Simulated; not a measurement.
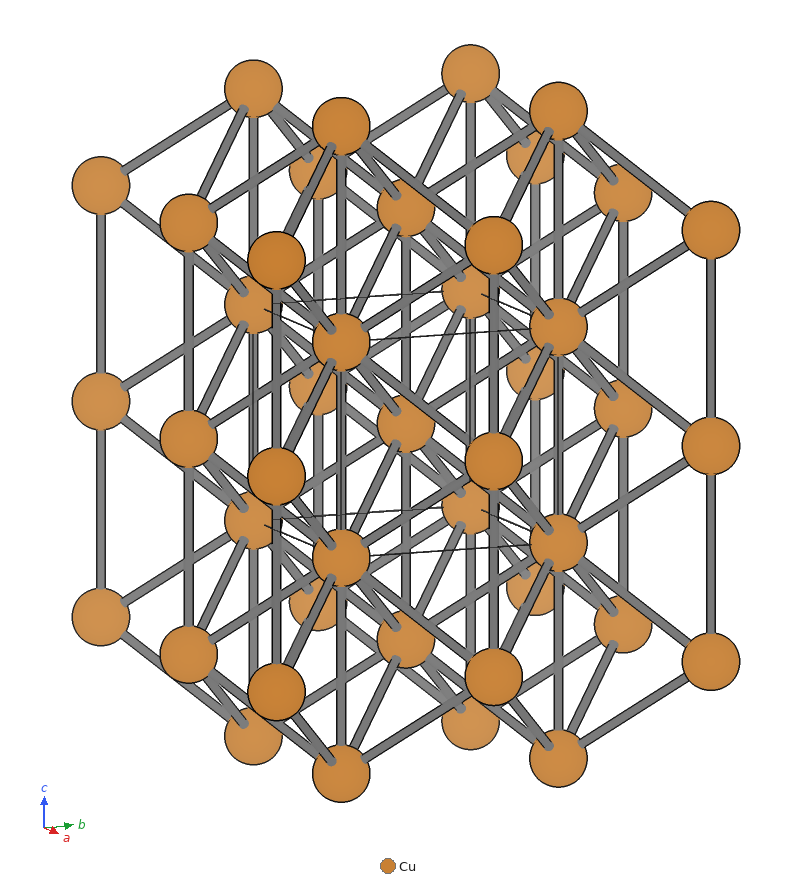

The image is a ball-and-stick drawing of a crystal, viewed slightly off an axis. The edges of the conventional unit cell are marked. Outside the box, the atoms bonded to those within are drawn.

Cu, space group I4/mmm (No. 139), a = 2.951 Å, b = 2.951 Å, c = 2.759 Å, α = 90.00°, β = 90.00°, γ = 90.00°. Its origin is a structure listed in the Materials Project. Earlier steps of the study may have refined or changed the cell and positions. It was run through an electronic-structure code as a DFT input.

This one geometry was computed with an electronic-structure code (DFT, plane waves, PAW) at three levels of theory: PBE, PBEsol and r2SCAN.

### Which level gives the highest pressure at this volume, and what does that say about its equilibrium volume?

Highest: PBE (0.0 GPa), which points to the largest equilibrium volume. Lowest, with the smallest volume: PBEsol (-8.0 GPa). Levels within 0.5 GPa of each other can't be told apart.

### How does the band gap change with the level of theory?

All levels give a metal.

### Collect the results in a table.

| level | cutoff (eV) | k-mesh of the run's cell | gap (eV) | pressure (GPa) |
| --- | --- | --- | --- | --- |
| PBE | 420 | 20×20×20 | metal | 0.0 |
| PBEsol | 420 | 20×20×20 | metal | -8.0 |
| r2SCAN | 500 | 20×20×20 | metal | -6.5 |

Gaps are taken on the k-mesh, the band path or extra points of each run.

Wall-clock times: PBEsol single point, 35 s; PBE single point, 35 s; r2SCAN single point, 48 s. They ran on one thread of Intel Xeon Platinum 8259CL (Skylake/Cascade Lake). Launch command: `dft run input.yaml --threads 1 --pin off --max-ram 2560MiB --backend cpu --events-out ev --progress --plain --runs-dir out`. This isn't a like-for-like benchmark. The hosts were shared, so the times are rough. The program was a development build.
